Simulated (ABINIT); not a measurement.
## PbO2: positron calculation (part 1 of 2)

- system: PbO2 (Fm-3m, 3 atoms in the cell)
- method: Kohn-Sham DFT of a periodic cell, PBEsol, JTH PAW PBE v2.0, no spin polarisation (ABINIT 10.8.3)

The structure derives from a Materials Project entry.

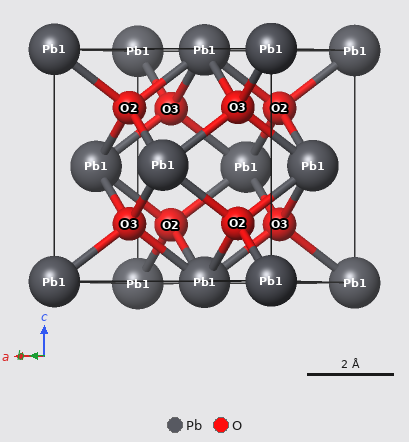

**Figure 1.** The structure as given in the input (ball-and-stick view of the cell 4 times as large as that of the calculation, set on its symmetry axes, seen at an oblique angle; atoms are numbered from 1 in the order of the input). An atom can appear more than once, as a periodic image. Near neighbours in the periodic cell (some may lie outside the picture): Pb has 8 O at 2.34 Å; O has 4 Pb at 2.34 Å.

**Key numbers**

```json
{"quantity": "outcome", "value": "converged"}
{"quantity": "space group (tolerance 0.01 Å)", "value": "Fm-3m (225)"}
{"quantity": "electrons treated", "value": "26"}
{"quantity": "free energy", "value": "−2540.3931 eV"}
{"quantity": "positron lifetime (one of the program's estimates)", "value": "174.9 ps"}
{"quantity": "Fermi energy", "value": "5.896 eV"}
{"quantity": "gap on the k-point mesh", "value": "none (metallic)"}
{"quantity": "pressure", "value": "−6.90 GPa"}
{"quantity": "largest force (length of the vector)", "value": "under 0.001 eV/Å"}
{"quantity": "hardware", "value": "1 thread of Arm Neoverse V1, 112 GiB of memory available, shared host"}
```

**Notes**

Points of doubt noted for this run: cutoff too low for stress; PAW basis incomplete for positron. Spin–orbit coupling is left out, which matters for Pb. The cell is under a tension of 6.9 GPa at this level, so it is not at its volume of zero pressure.

**Input**
```
ndtset 2

pp_dirpath "./"
pseudos "Pb.GGA_PBE-JTH.xml, O.GGA_PBE-JTH.xml"

acell 3*1.0 Angstrom
rprim
     0.0000000000     2.7019920000     2.7019920000
     2.7019920000     0.0000000000     2.7019920000
     2.7019920000     2.7019920000     0.0000000000
ntypat 2
znucl 82 8
natom 3
typat 1 2 2
xred
            0.0            0.0            0.0
            3/4            3/4            3/4
            1/4            1/4            1/4

ecut 19.0
pawecutdg 38.0

ixc -116133

nstep 80

iomode 3
prteig 0
prtebands 0
prtwf 0

kptopt1 1
ngkpt1 6 6 6
nshiftk1 1
shiftk1 0.0 0.0 0.0
nband1 17
occopt1 3
tsmear1 0.00183747
tolvrs1 1.0e-10
prtden1 1

positron2 1
ixcpositron2 31
getden2 1
kptopt2 0
nkpt2 1
kpt2 0.0 0.0 0.0
nband2 1
occopt2 2
occ2 1.0
posocc2 1.0
toldfe2 1.0e-7
nline2 10
nnsclo2 2
optforces2 0
optstress2 0
prtden2 0
```

Launched with:
```bash
abinit run.abi > log 2>&1
```

**Log**
```
.Version 10.8.3 of ABINIT
 DATASET    1 : space group Fm -3 m (#225); Bravais cF (face-center cubic)
================================================================================
 Values of the parameters that define the memory need for DATASET  1.
     intxc =       0    ionmov =       0      iscf =      17    lmnmax =      18
     lnmax =       6     mgfft =      30  mpssoang =       3    mqgrid =    3001
     natom =       3  nloc_mem =       2    nspden =       1   nspinor =       1
    nsppol =       1      nsym =      48    n1xccc =       1    ntypat =       2
    occopt =       3   xclevel =       2
       mpw =        1066          nfft =       27000          nkpt =          16
 PAW method is used; the additional fine FFT grid is defined by:
   mgfftf=        45    nfftf =     91125
================================================================================
================================================================================

 DATASET    2 : space group Fm -3 m (#225); Bravais cF (face-center cubic)
================================================================================
 Values of the parameters that define the memory need for DATASET  2.
     intxc =       0    ionmov =       0      iscf =      17    lmnmax =      18
     lnmax =       6     mgfft =      30  mpssoang =       3    mqgrid =    3001
     natom =       3  nloc_mem =       2    nspden =       1   nspinor =       1
    nsppol =       1      nsym =      48    n1xccc =       1    ntypat =       2
    occopt =       2   xclevel =       2
       mpw =         534          nfft =       27000          nkpt =           1
 PAW method is used; the additional fine FFT grid is defined by:
   mgfftf=        45    nfftf =     91125
================================================================================
================================================================================

--------------------------------------------------------------------------------
------------- Echo of variables that govern the present computation ------------
--------------------------------------------------------------------------------
 -outvars: echo values of preprocessed input variables --------
            acell      1.8897261259E+00  1.8897261259E+00  1.8897261259E+00 Bohr
              amu      2.07200000E+02  1.59994000E+01
             ecut      1.90000000E+01 Hartree
           getden1          0
           getden2          1
              ixc     -116133
      ixcpositron1          1
      ixcpositron2         31
           jdtset        1    2
           kptopt1          1
           kptopt2          0
         kptrlatt        6    0    0      0    6    0      0    0    6
          kptrlen1     4.33260578E+01
          kptrlen2     3.00000000E+01
            natom           3
            nband1         17
            nband2          1
           ndtset           2
            ngfft          30      30      30
          ngfftdg          45      45      45
             nkpt1         16
             nkpt2          1
            nline1          4
            nline2         10
           nnsclo1          0
           nnsclo2          2
            nstep          80
             nsym          48
           ntypat           2
           occopt1          3
           occopt2          2
        optforces1          2
        optforces2          0
        optstress1          1
        optstress2          0
        pawecutdg      3.80000000E+01 Hartree
         positron1          0
         positron2          1
           prtden1          1
           prtden2          0
        prtebands           0
           prteig           0
            prtwf           0
            rprim      0.0000000000E+00  2.7019920000E+00  2.7019920000E+00
                       2.7019920000E+00  0.0000000000E+00  2.7019920000E+00
                       2.7019920000E+00  2.7019920000E+00  0.0000000000E+00
           shiftk1     0.00000000E+00  0.00000000E+00  0.00000000E+00
           shiftk2     5.00000000E-01  5.00000000E-01  5.00000000E-01
          spgroup         225
           toldfe1     0.00000000E+00 Hartree
           toldfe2     1.00000000E-07 Hartree
           tolvrs1     1.00000000E-10
           tolvrs2     0.00000000E+00
           tsmear1     1.83747000E-03 Hartree
           tsmear2     1.00000000E-02 Hartree
            typat      1  2  2
           useylm           1
           xangst      0.0000000000E+00  0.0000000000E+00  0.0000000000E+00
                       4.0529880000E+00  4.0529880000E+00  4.0529880000E+00
                       1.3509960000E+00  1.3509960000E+00  1.3509960000E+00
            xcart      0.0000000000E+00  0.0000000000E+00  0.0000000000E+00
                       7.6590373116E+00  7.6590373116E+00  7.6590373116E+00
                       2.5530124372E+00  2.5530124372E+00  2.5530124372E+00
             xred      0.0000000000E+00  0.0000000000E+00  0.0000000000E+00
                       7.5000000000E-01  7.5000000000E-01  7.5000000000E-01
                       2.5000000000E-01  2.5000000000E-01  2.5000000000E-01
            znucl       82.00000    8.00000

================================================================================

 chkinp: Checking input parameters for consistency, jdtset=   1.

 chkinp: Checking input parameters for consistency, jdtset=   2.

================================================================================
== DATASET  1 ==================================================================

--- !DatasetInfo
iteration_state: {dtset: 1, }
dimensions: {natom: 3, nkpt: 16, mband: 17, nsppol: 1, nspinor: 1, nspden: 1, mpw: 1066, }
cutoff_energies: {ecut:  19.0, pawecutdg:  38.0, }
electrons: {nelect:   2.60000000E+01, charge:   0.00000000E+00, occopt:   3.00000000E+00, tsmear:   1.83747000E-03, }
meta: {optdriver: 0, ionmov: 0, optcell: 0, iscf: 17, paral_kgb: 0, }
...

 Real(R)+Recip(G) space primitive vectors, cartesian coordinates (Bohr,Bohr^-1):
 R(1)=  0.0000000  5.1060249  5.1060249  G(1)= -0.0979235  0.0979235  0.0979235
 R(2)=  5.1060249  0.0000000  5.1060249  G(2)=  0.0979235 -0.0979235  0.0979235
 R(3)=  5.1060249  5.1060249  0.0000000  G(3)=  0.0979235  0.0979235 -0.0979235
 Unit cell volume ucvol=  2.6624335E+02 bohr^3
 Angles (23,13,12)=  6.00000000E+01  6.00000000E+01  6.00000000E+01 degrees

 Coarse grid specifications (used for wave-functions):

 getcut: wavevector=  0.0000  0.0000  0.0000  ngfft=  30  30  30
         ecut(hartree)=     19.000   => boxcut(ratio)=   2.11965

 Fine grid specifications (used for densities):

 getcut: wavevector=  0.0000  0.0000  0.0000  ngfft=  45  45  45
         ecut(hartree)=     38.000   => boxcut(ratio)=   2.19583

--- Pseudopotential description ------------------------------------------------
- pspini: atom type   1  psp file is ./Pb.GGA_PBE-JTH.xml
 Pseudopotential format is: paw10
 basis_size (lnmax)=  6 (lmn_size= 18), orbitals=   0   0   1   1   2   2
 Spheres core radius: rc_sph= 2.40264019
 Shapefunction is BESSEL type: shapef(r,l)=aa(1,l)*jl(q(1,l)*r)+aa(2,l)*jl(q(2,l)*r)
 Radius for shape functions =  2.00872932
 Compensation charge density is not taken into account in XC energy/potential

- pspini: atom type   2  psp file is ./O.GGA_PBE-JTH.xml
 Pseudopotential format is: paw10
 basis_size (lnmax)=  4 (lmn_size=  8), orbitals=   0   0   1   1
 Spheres core radius: rc_sph= 1.41465230
 Shapefunction is SIN type: shapef(r)=[sin(pi*r/rshp)/(pi*r/rshp)]**2
 Radius for shape functions =  1.20231231
 Compensation charge density is not taken into account in XC energy/potential

   8.50948323E+02                                ecore*ucvol(ha*bohr**3)
--------------------------------------------------------------------------------

================================================================================

--- !BeginCycle
iteration_state: {dtset: 1, }
solver: {iscf: 17, nstep: 80, nline: 4, wfoptalg: 10, }
tolerances: {tolvrs: 1.00E-10, }
...

     iter   Etot(hartree)      deltaE(h)  residm     nres2
 ETOT  1  -91.118141864530    -9.112E+01 2.652E+00 1.761E+01
 ETOT  2  -93.589132441953    -2.471E+00 3.369E-01 1.257E+02
 ETOT  3  -93.418272463037     1.709E-01 1.488E-01 5.058E+01
 ETOT  4  -93.328277925299     8.999E-02 1.948E-01 1.021E+01
 ETOT  5  -93.366453574590    -3.818E-02 2.956E-02 8.893E+00
 ETOT  6  -93.373689476605    -7.236E-03 7.877E-03 1.094E+01
 ETOT  7  -93.370756393252     2.933E-03 6.058E-03 4.325E+00
 ETOT  8  -93.354084366161     1.667E-02 6.076E-02 3.785E-02
 ETOT  9  -93.358118112493    -4.034E-03 2.459E-03 3.496E-01
 ETOT 10  -93.357821427946     2.967E-04 6.571E-04 9.641E-02
 ETOT 11  -93.357701715954     1.197E-04 6.420E-04 1.863E-02
 ETOT 12  -93.357723597583    -2.188E-05 1.183E-03 1.235E-03
 ETOT 13  -93.357724147110    -5.495E-07 3.079E-04 1.686E-03
 ETOT 14  -93.357727608431    -3.461E-06 3.548E-05 2.427E-03
 ETOT 15  -93.357725574434     2.034E-06 9.337E-05 3.091E-05
 ETOT 16  -93.357725896609    -3.222E-07 9.102E-06 2.332E-04
 ETOT 17  -93.357725652064     2.445E-07 3.624E-05 1.091E-05
 ETOT 18  -93.357725632714     1.935E-08 1.744E-05 8.608E-07
 ETOT 19  -93.357725641210    -8.496E-09 1.171E-05 6.568E-07
 ETOT 20  -93.357725640690     5.196E-10 1.411E-05 2.908E-08
 ETOT 21  -93.357725640835    -1.453E-10 1.049E-05 1.378E-08
 ETOT 22  -93.357725640835     5.826E-13 1.363E-05 1.029E-08
 ETOT 23  -93.357725640818     1.670E-11 1.116E-05 3.995E-09
 ETOT 24  -93.357725640813     5.116E-12 2.188E-05 6.802E-11

 At SCF step   24       nres2   =  6.80E-11 < tolvrs=  1.00E-10 =>converged.

 Cartesian components of stress tensor (hartree/bohr^3)
  sigma(1 1)=  2.34517877E-04  sigma(3 2)=  0.00000000E+00
  sigma(2 2)=  2.34517877E-04  sigma(3 1)=  0.00000000E+00
  sigma(3 3)=  2.34517877E-04  sigma(2 1)=  0.00000000E+00

--- !ResultsGS
iteration_state: {dtset: 1, }
comment   : Summary of ground state results
lattice_vectors:
- [  0.0000000,   5.1060249,   5.1060249, ]
- [  5.1060249,   0.0000000,   5.1060249, ]
- [  5.1060249,   5.1060249,   0.0000000, ]
lattice_lengths: [   7.22101,    7.22101,    7.22101, ]
lattice_angles: [ 60.000,  60.000,  60.000, ] # degrees, (23, 13, 12)
lattice_volume:   2.6624335E+02
convergence: {deltae:  5.116E-12, res2:  6.802E-11, residm:  2.188E-05, diffor: null, }
etotal    :  -9.33577256E+01
entropy   :   0.00000000E+00
fermie    :   2.16669946E-01
cartesian_stress_tensor: # hartree/bohr^3
- [  2.34517877E-04,   0.00000000E+00,   0.00000000E+00, ]
- [  0.00000000E+00,   2.34517877E-04,   0.00000000E+00, ]
- [  0.00000000E+00,   0.00000000E+00,   2.34517877E-04, ]
pressure_GPa:  -6.8998E+00
xred      :
- [  0.0000E+00,   0.0000E+00,   0.0000E+00, Pb]
- [  7.5000E-01,   7.5000E-01,   7.5000E-01,  O]
- [  2.5000E-01,   2.5000E-01,   2.5000E-01,  O]
cartesian_forces: # hartree/bohr
- [  1.54496095E-31,   1.71662328E-32,  -1.54496095E-31, ]
- [ -2.05994794E-31,  -1.37329862E-31,   2.05994794E-31, ]
- [  5.14986984E-32,   1.20163630E-31,  -5.14986984E-32, ]
force_length_stats: {min:   1.40511671E-31, max:   3.22067076E-31, mean:   2.27247512E-31, }
...

 Integrated electronic density in atomic spheres:
```
